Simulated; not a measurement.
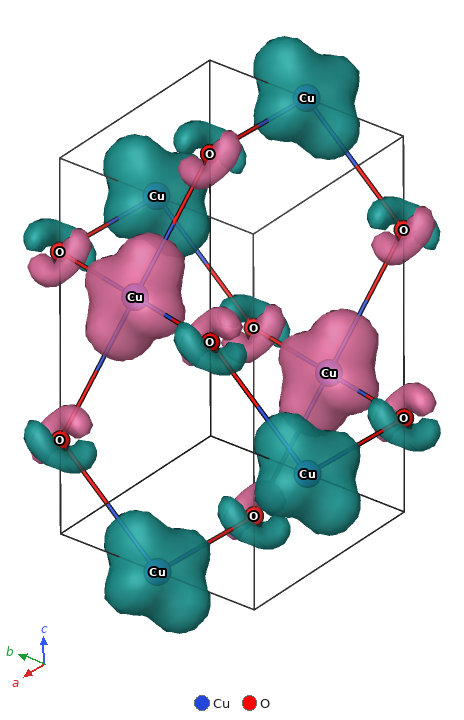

Figure. CuO. Isosurfaces of the spin density (up minus down) at +0.15 (teal) and −0.15 e/Å³ (pink), seen at an oblique angle. Sticks mark near contacts.

Space group C2/c; a cell that goes back to a database of computed crystals (as listed there, or changed since), not necessarily the ambient phase; Hubbard U of 4 eV on Cu d only; spin-polarised.

Theory: DFT r2SCAN+U, scalar-relativistic, plane waves, PAW.

Core electrons are frozen (PAW), and the valence fields are smoothed inside the atomic spheres.

Describe the spin distribution.

The largest spin moments sit on Cu: +0.6 μB and −0.6 μB in one cell of 4 atoms: antiferromagnetic in this solution, which needn't be the ground state, with nearest magnetic neighbours parallel and the sign changing further off. The cell of the calculation (4 atoms) carries 0.0 μB of net spin moment.

Time and hardware: a run of the r2SCAN+U cell relaxation behind this (4 atoms in its input) needed 14 min of wall time on one thread of Intel Xeon Platinum 8259CL (Skylake/Cascade Lake), with a peak memory of 1.4 GiB. The host was shared, and the program was a development build.
